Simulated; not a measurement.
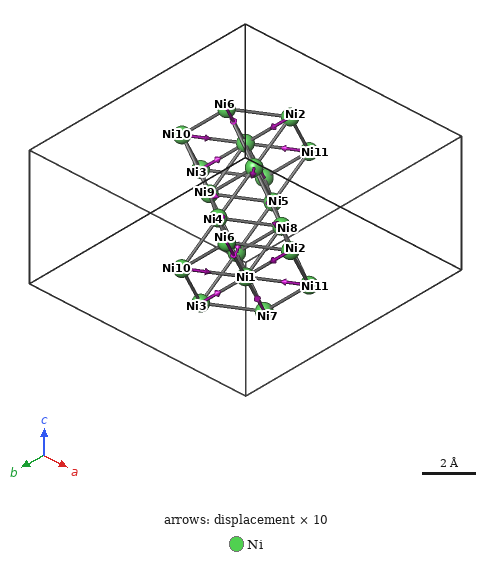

A relaxation of a wire of composition Ni. The starting structure is drawn; purple arrows show the displacements (the part carried along by the change of the cell is left out), magnified 10 times.

Style: ball-and-stick. Shown: the cell of the calculation, with the vacuum cut short, from a free direction.

Case: wire along [1 1 1], 13 atoms a period.

Level of theory: DFT PBE, scalar-relativistic, plane waves, PAW.

The input:
```yaml
crystal:
  lattice:
    - [13.3, 0.0, 0.0]
    - [0.0, 14.3, 0.0]
    - [0.0, 0.0, 6.0941787441]
  atoms:
    - { symbol: Ni, position: [0.5, 0.5, 0.0], spin: 0.75 }
    - { symbol: Ni, position: [0.5, 0.3260183179, 0.0], spin: 0.75 }
    - { symbol: Ni, position: [0.5, 0.6739816821, 0.0], spin: 0.75 }
    - { symbol: Ni, position: [0.3919991199, 0.5, 0.3333333333], spin: 0.75 }
    - { symbol: Ni, position: [0.6080008801, 0.5, 0.6666666667], spin: 0.75 }
    - { symbol: Ni, position: [0.3379986799, 0.4130091589, 0.0], spin: 0.75 }
    - { symbol: Ni, position: [0.6620013201, 0.5869908411, 0.0], spin: 0.75 }
    - { symbol: Ni, position: [0.55400044, 0.4130091589, 0.3333333333], spin: 0.75 }
    - { symbol: Ni, position: [0.44599956, 0.5869908411, 0.6666666667], spin: 0.75 }
    - { symbol: Ni, position: [0.3379986799, 0.5869908411, 0.0], spin: 0.75 }
    - { symbol: Ni, position: [0.6620013201, 0.4130091589, 0.0], spin: 0.75 }
    - { symbol: Ni, position: [0.55400044, 0.5869908411, 0.3333333333], spin: 0.75 }
    - { symbol: Ni, position: [0.44599956, 0.4130091589, 0.6666666667], spin: 0.75 }
basis:
  ecutwfc: 420
kpoints:
  mp_grid: { grid: [1, 1, 9] }
hamiltonian:
  xc: pbe
scf:
  occupations: { method: gaussian, width: 0.05 }
  lower_state_search: "off"
output:
  forces: true
  stress: true
  eigenvalues: true
  populations: true
  write_density: true
  write_potential: true
  elf: true
  volumetric_format: npy
magnetization:
  spin_polarized: true
relax:
  adjacent_minimum: "off"
  f_tol: 0.02
  max_steps: 45
  cell: { fix: [a, b, alpha, beta, gamma], stress_tol: 0.03 }
```

Launched with:
```bash
dft run input.yaml --threads 4 --pin off --max-ram 11264MiB --backend cpu --events-out ev --progress --plain --runs-dir out
```

Q: Describe the change and its energy.

A: The largest moves, 0.12 Å, are those of Ni2, Ni3, Ni6, Ni7, Ni10 and Ni11. Along the periodic axis the drawn cell goes c 6.094 → 5.795 Å (−4.9 %). Near-neighbour distances that change, for instance: Ni4–Ni13 2.488 → 2.342 Å, Ni1–Ni10 2.488 → 2.372 Å, Ni2–Ni13 2.488 → 2.381 Å, Ni1–Ni12 2.488 → 2.404 Å. Over 4 accepted moves (5 points after the start) the energy falls by 0.971 eV per cell of the calculation. Largest force component: 1.2 eV/Å at the start, 0.0013 eV/Å at the end. At 1 point the geometry stayed and the basis and grid were re-selected for the new cell (energy shift of 4.9 meV per cell of the calculation at most each time).

Limits of the set-up: the k-point mesh may be coarse for a cell with partly filled bands.

Cost: the PBE cell relaxation behind this (13 atoms in its input) needed 3.7 min of wall time on 4 threads of Intel Xeon 6975P-C (Granite Rapids), with a peak memory of 3.7 GiB. The host was shared, and the program was a development build.
